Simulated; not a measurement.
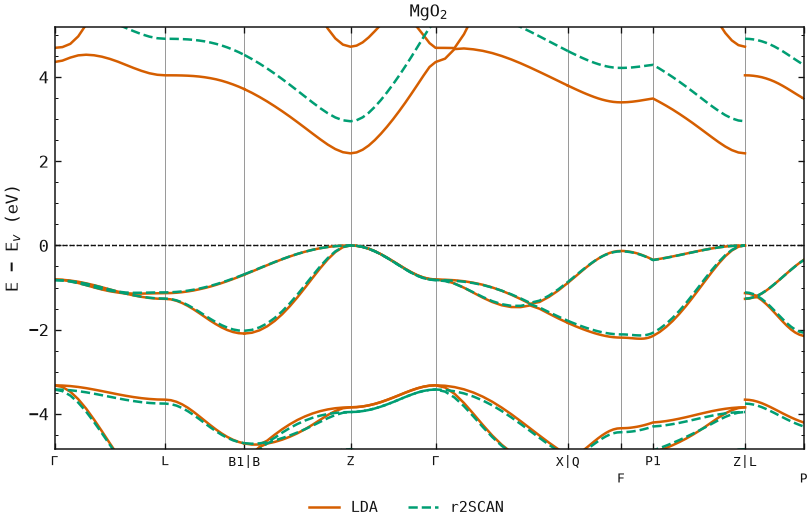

Band structures of MgO$_{2}$, space group R-3m, 3 atoms in the primitive cell (a = 3.210 Å, c = 10.482 Å (hexagonal axes)), by two methods on the same cell. Each is counted from its own valence-band top.

What changes from one method to the other?

LDA gives a gap of 2.19 eV along the path and r2SCAN gives a gap of 2.95 eV along the path. Over the top 3 filled bands the two differ by 0.04 eV on average.

Settings. LDA: built-in PAW, no spin polarisation, no spin-orbit coupling, 10×10×10 k mesh, 420 eV cutoff, Fermi-Dirac smearing of 0.05 eV. r2SCAN: built-in PAW, no spin polarisation, no spin-orbit coupling, 10×10×10 k mesh, 500 eV cutoff, Fermi-Dirac smearing of 0.05 eV.

In reduced coordinates of the cell that was run, L is (0.5, 0, 0), B1 is (0.5, 0.214, −0.214), B is (0.786, 0.5, 0.214), Z is (0.5, 0.5, 0.5), X is (0.357, 0, −0.357), Q is (0.643, 0.357, 0), F is (0.5, 0.5, 0), P1 is (0.643, 0.643, 0.214) and P is (0.786, 0.357, 0.357). The cell is at −5 GPa in r2SCAN and −10 GPa in LDA. The PAW data sets were made with another functional. LDA, GGA and most meta-GGA functionals understate gaps. The cell comes from a database of computed structures, and whether it is the stable form of this composition wasn't checked.

Wall-clock times with 3 atoms in the input: LDA band structure, 4.5 s; r2SCAN band structure, 6.9 s. They ran on one thread of Intel Xeon at 2.3 GHz. Launch command: `dft run input.yaml --threads 1 --pin off --max-ram 3584MiB --backend cpu --events-out ev --progress --plain --runs-dir out`. This isn't a like-for-like benchmark. The hosts were shared with other jobs. The program was a development build.
